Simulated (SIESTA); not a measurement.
# Ti$_{3}$Al: 7 runs along one coordinate

System: Ti$_{3}$Al (4 atoms in the cell).
Method: Kohn-Sham DFT of a periodic cell, PBEsol, PseudoDojo 0.4 standard, converted to PSML, no spin polarisation (SIESTA 5.4.2).

The 7 runs differ only in the geometry, by an even scaling of the cell at fixed fractional positions. The structure derives from a Materials Project entry.

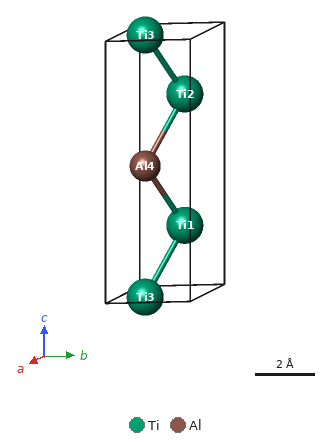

Figure 1. The structure of run 4 (ball-and-stick view of the cell of the calculation, seen slightly off an axis; atoms are numbered from 1 in the order of the input). An atom can appear more than once, as a periodic image.

**Input of run 4**
```
SystemName                      Ti3Al
SystemLabel                     Ti3Al
NumberOfSpecies                 2
NumberOfAtoms                   4
%block ChemicalSpeciesLabel
  1  22 Ti
  2  13 Al
%endblock ChemicalSpeciesLabel

LatticeConstant                 1.0 Ang
%block LatticeVectors
     2.9275422229     0.0000000000     0.0000000000
    -1.4637711114     2.5353259357     0.0000000000
     0.0000000000     0.0000000000     9.2263620000
%endblock LatticeVectors
AtomicCoordinatesFormat         Fractional
%block AtomicCoordinatesAndAtomicSpecies
     0.3333333333     0.6666666667     0.2494060000  1  Ti
     0.3333333333     0.6666666667     0.7505940000  1  Ti
     0.6666666667     0.3333333333     0.0000000000  1  Ti
     0.6666666667     0.3333333333     0.5000000000  2  Al
%endblock AtomicCoordinatesAndAtomicSpecies

%block kgrid.MonkhorstPack
   10   0   0  0.0
    0  10   0  0.0
    0   0   3  0.0
%endblock kgrid.MonkhorstPack
XC.Functional                   GGA
XC.Authors                      PBEsol
PAO.BasisSize                   DZP
PAO.EnergyShift                 0.003 Ry
Mesh.Cutoff                     800 Ry
OccupationFunction              FD
ElectronicTemperature           0.05 eV
MaxSCFIterations                120
SCF.MustConverge                false
SCF.Mixer.Method                Pulay
SCF.Mixer.Weight                0.25
SCF.Mixer.History               8
SCF.DM.Tolerance                5.0e-05
SCF.H.Tolerance                 1.0e-03 eV
WriteForces                     true
Charge.Mulliken                 end
Charge.Hirshfeld                end
Charge.Voronoi                  end
SaveRho                         true
SaveElectrostaticPotential      true
%block PAO.Basis
  Ti 5
  n=3 0 2
    3.151 0.000
  n=4 0 2
    8.703 0.000
  n=3 1 2
    3.568 0.000
  n=4 1 1
    8.703
  n=3 2 2
    6.267 0.000
%endblock PAO.Basis
```

Command:
```bash
siesta < Ti3Al.fdf > Ti3Al.out 2>&1
```

Run 3 has the same physical settings and fractional positions; its lattice vectors (Å) are:
```
   2.907894    0.000000    0.000000
  -1.453947    2.518310    0.000000
   0.000000    0.000000    9.164438
```

**Results, with one run withheld**

| run | volume per atom (Å³) | free energy per atom, from the lowest run given (meV) | pressure (GPa) |
| --- | --- | --- | --- |
| 1 | 16.093 | 6.37 | 4.43 |
| 2 | 16.435 | 0.00 | 1.61 |
| 3 | 16.778 | ? | ? |
| 4 | 17.120 | 3.49 | −3.05 |
| 5 | 17.463 | 12.32 | −5.15 |
| 6 | 17.805 | 25.44 | −7.08 |
| 7 | 18.147 | 42.32 | −8.70 |

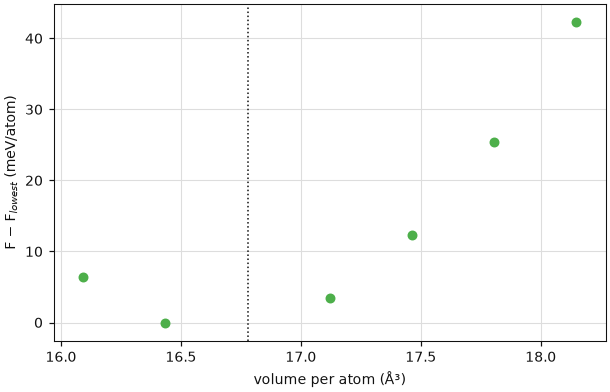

Figure 2. Free energy per atom of the runs given; the dotted line marks run 3.

Fit the runs given and predict run 3.

A cubic polynomial in V^(−2/3) (the Birch–Murnaghan form), fitted to the 6 runs given, misses them by at most 0.03 meV per atom. With x = V^(−2/3) − 0.15036 Å⁻², it reads F = 4.0914 − 3527.5 x + 6.0026e+05 x² − 9.2058e+05 x³ (meV per atom). At run 3 it gives −0.79 meV per atom, and the run itself gives −0.73. The slope of the fit gives a pressure −dF/dV of −0.85 GPa there, and the run prints −0.87 GPa. The fit has its minimum at 16.657 Å³ per atom, where V d²F/dV² gives 119 GPa. Cell shape and fractional positions are held, so this is the stiffness under even scaling; the relaxed bulk modulus wasn't computed.

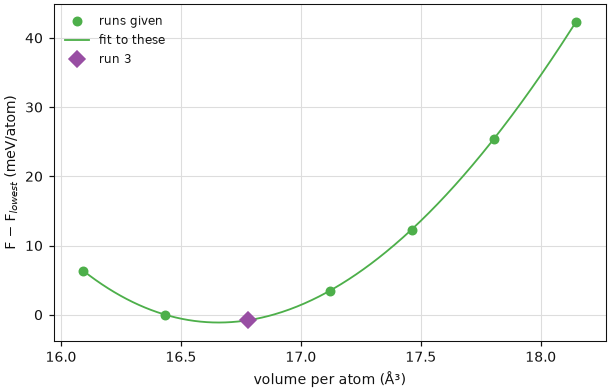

Figure 3. The fit and the withheld run.

**Some lines of the output (run 3)**
```
[...]
outcell: Cell volume (Ang**3)        :     67.1110
stepf: Fermi-Dirac step function
siesta: Etot    =     -4902.208858
siesta: FreeEng =     -4902.233849
        iscf     Eharris(eV)        E_KS(eV)     FreeEng(eV)     dDmax    Ef(eV) dHmax(eV)
siesta: E_KS(eV) =            -4903.9787
siesta: E_KS - E_eggbox =     -4903.9787
siesta: Etot    =     -4903.978667
siesta: FreeEng =     -4904.006132
siesta:         Fermi =      -7.198644
siesta: Cell volume =         67.110973 Ang**3
    Orbital volume contribution        =           6.340438 eV
```

Notes: Points of doubt noted for this run: mulliken charges of long orbitals. With a small basis of atomic orbitals these values can differ much from converged plane-wave results.

Time and hardware: 7 timed runs behind this (PBEsol single point; inputs of 4 atoms) needed 2.6 to 3.2 min of wall time each (median 2.9 min), on one thread of Arm Neoverse V2. Launch command of the longest: `siesta Ti3Al.fdf > Ti3Al.out 2>&1`. The hosts were shared with other jobs, which can slow a run.
